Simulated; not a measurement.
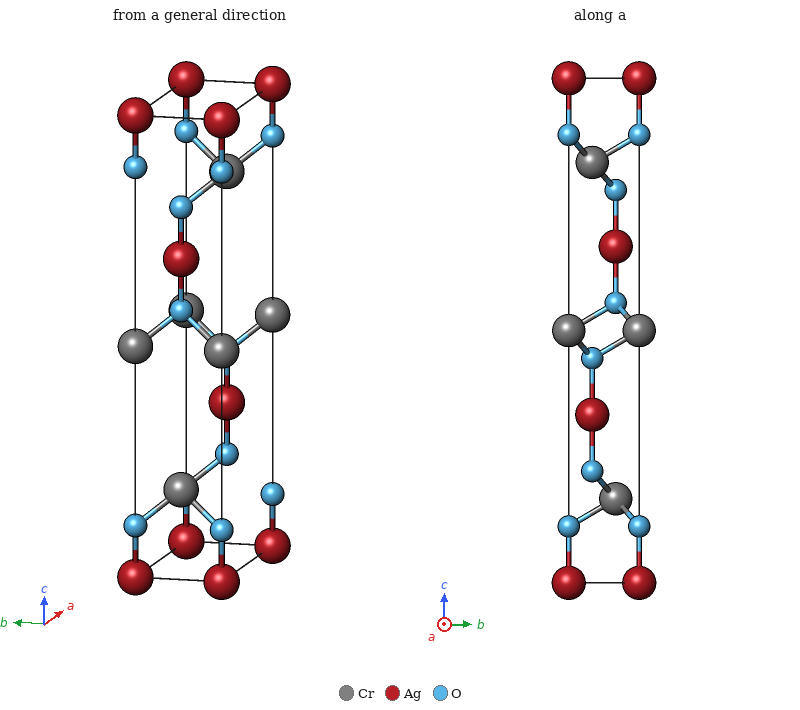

The figure gives a ball-and-stick picture of the atoms, viewed from a general direction and along the a axis. Atoms at the boundary of the conventional unit cell (the box) are drawn once for each face, edge or corner they touch.

Cell dimensions are a = 2.84 Å, b = 2.84 Å, c = 17.60 Å, α = 90.00°, β = 90.00°, γ = 120.00°.

Sticks mark Ag–O up to 2.48 Å, Cr–O up to 2.40 Å (cut-off distances).

What is the chemical formula?

Answer. CrAgO₂. The cell holds 3 Cr, 3 Ag, 6 O, counting shared atoms by their share.

Identify the Bravais lattice.

Answer. Rhombohedral (trigonal R) lattice; the crystal system is trigonal.

Which textbook structure type do you recognise?

Answer. Delafossite (3R) type.

Describe the coordination of Ag.

Answer. Two O in a linear arrangement at about 2.0 Å. Not all metal-metal contacts are counted.

Does the bonding give isolated units, chains, sheets or a framework?

Answer. The bonds build a three-dimensional framework.

The cell started as a structure as deposited in the Crystallography Open Database. Earlier steps of the study may have refined or changed the cell and positions. It went into a calculation with the program.

At this level of theory the cell isn't at rest (compressed, at 35 GPa), so its distances can differ from those at equilibrium, the more so the softer the solid.

Run time: the PBE+U single point behind this (4 atoms in its input) took 22 s (wall time) on one thread of Arm Neoverse V2, with a peak memory of 0.56 GiB. The command was `dft run input.yaml --threads 1 --pin off --max-ram 2560MiB --backend cpu --events-out ev --progress --plain --runs-dir out`. The host was shared, so the time is rough. The program was a development build.
